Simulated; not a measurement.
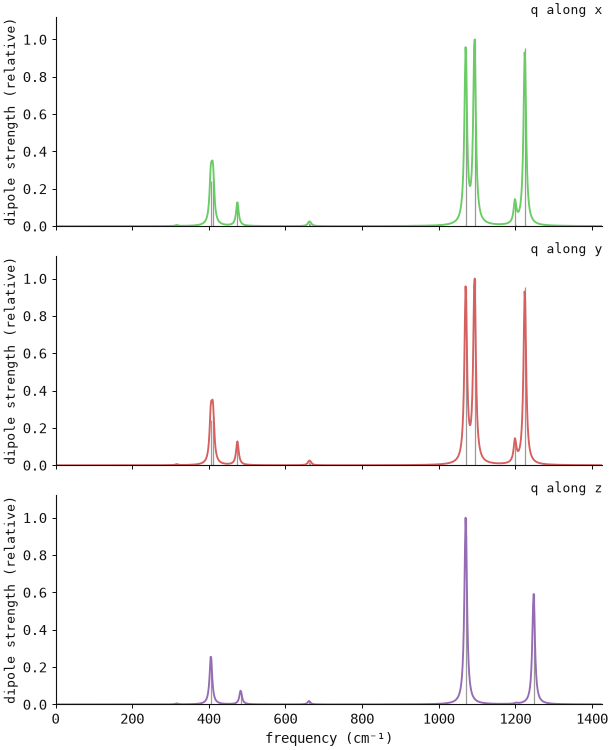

Caption: Polar optical modes, transverse and longitudinal, for each direction of approach to the zone centre for SiO₂, space group I4/mmm (No. 139). Lines are broadened by Lorentzians of 8.2 cm⁻¹ full width; each panel is scaled to its strongest line. Modes with imaginary frequency are left out of the spectrum.

Imaginary modes appear, the softest at 83.6i cm⁻¹, so the structure is dynamically unstable. Along x the polar lines lie at 405.4, 410.8, 474.6, 1070.3, 1093.4, 1198.9, 1224.6 cm⁻¹; along y the polar lines lie at 405.4, 410.8, 474.6, 1070.3, 1093.4, 1198.9, 1224.6 cm⁻¹; along z the polar lines lie at 405.4, 483.1, 1070.3, 1247.6 cm⁻¹ (lines above 2 % of the strongest).

Calculation: optical phonons of an insulator on the approach to the zone centre along x, y and z with the field of polar modes, imaginary frequencies are negative; plane waves with PAW datasets. Level: PBE, no spin polarisation.

wave cutoff 420 eV; k mesh 6×6×6; occupations fixed; pressure 0 GPa.

Structure:
```
Si O
1.0
    -4.50495    4.50495    2.63622
     4.50495   -4.50495    2.63622
     4.50495    4.50495   -2.63622
Si O
4 8
Direct
  0.17692 0.17692 0.35384
  0.82308 0.17692 0.00000
  0.17692 0.82308 0.00000
  0.82308 0.82308 0.64616
  0.50000 0.50000 0.50000
  0.00000 0.50000 0.00000
  0.50000 0.00000 0.00000
  0.00000 0.00000 0.50000
  0.00000 0.20946 0.20946
  0.79054 0.00000 0.79054
  0.20946 0.00000 0.20946
  0.00000 0.79054 0.79054
```

Timing: the PBE phonon run behind this needed 6.7 min of wall time on 4 threads of Arm Neoverse V1, with a peak memory of 4 GiB. The command was `dft run input.yaml --threads 4 --pin off --max-ram 12288MiB --backend cpu --events-out ev --progress --plain --runs-dir out`. The host was shared with other jobs. The program was a development build.
